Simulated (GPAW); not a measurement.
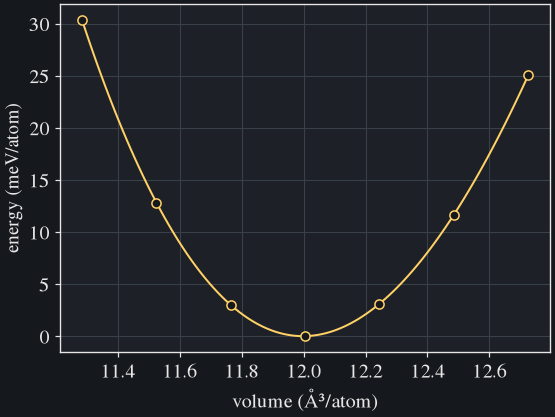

The plot gives the computed energy against volume for CoGe, space group P2_13 (No. 198).

The given structure:
```cif
data_structure
_symmetry_space_group_name_H-M 'P 1'
_symmetry_Int_Tables_number 1
_cell_length_a 4.5795
_cell_length_b 4.5795
_cell_length_c 4.5795
_cell_angle_alpha 90.000
_cell_angle_beta 90.000
_cell_angle_gamma 90.000
_cell_volume 96.04
loop_
_atom_site_label
_atom_site_type_symbol
_atom_site_fract_x
_atom_site_fract_y
_atom_site_fract_z
_atom_site_occupancy
Ge1 Ge 0.16019 0.33981 0.66019 1
Ge2 Ge 0.33981 0.66019 0.16019 1
Ge3 Ge 0.66019 0.16019 0.33981 1
Ge4 Ge 0.83981 0.83981 0.83981 1
Co1 Co 0.86317 0.63683 0.36317 1
Co2 Co 0.63683 0.36317 0.86317 1
Co3 Co 0.36317 0.86317 0.63683 1
Co4 Co 0.13683 0.13683 0.13683 1
```

How it was computed, with GPAW 26.7.0: PAW DFT in plane waves, on a grid or in atomic orbitals, collinear spins; energies at scaled volumes of the given cell, shape and fractions fixed, counted from the fit's minimum, third-order Birch-Murnaghan fit. Level: PBEsol, collinear spin.

```
         setting                                                value
          k mesh                                                6×6×6
     occupations                                          Fermi–Dirac
  smearing width                                              0.05 eV
      potentials  PAW data sets made by gpaw setup for the functional
     wave cutoff                                               600 eV
program settings                                             basis pw
```

This calculation gives: equilibrium volume 12.00 Å³/atom and bulk modulus 204 GPa.

Now Co is replaced by Fe on all its sites, which gives FeGe in the same structure. What happens?

The equilibrium volume rises from 12.00 to 12.26 Å³/atom (+2.2 %) and the bulk modulus hardly changes (204 and 206 GPa).

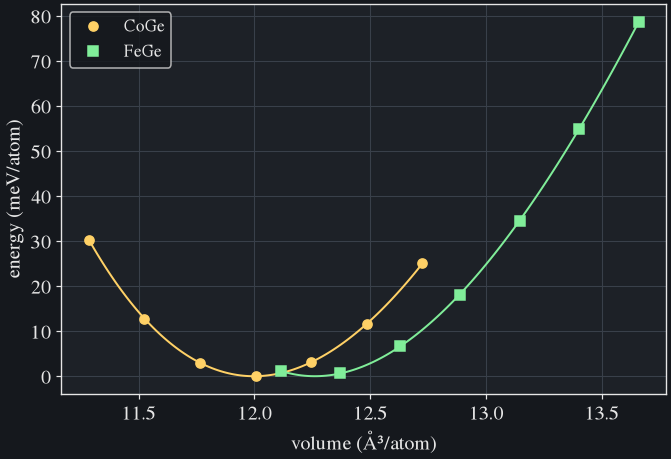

The two results together.

For both, limits of the calculation: the atomic fractions, and in a volume scan the shape, are frozen while scaling, which makes layered, chain and framework solids too stiff.

V0 and the bulk modulus come from third-order Birch–Murnaghan fits.

Of two timed runs behind this (PBEsol equation of state; inputs of 8 atoms), the shorter took 7.8 min of wall time and the longer 16 min, on 4 MPI ranks of Intel Xeon 6975P-C (Granite Rapids) or Intel Xeon Platinum 8488C (Sapphire Rapids). The hosts were shared with other jobs, which can slow a run.
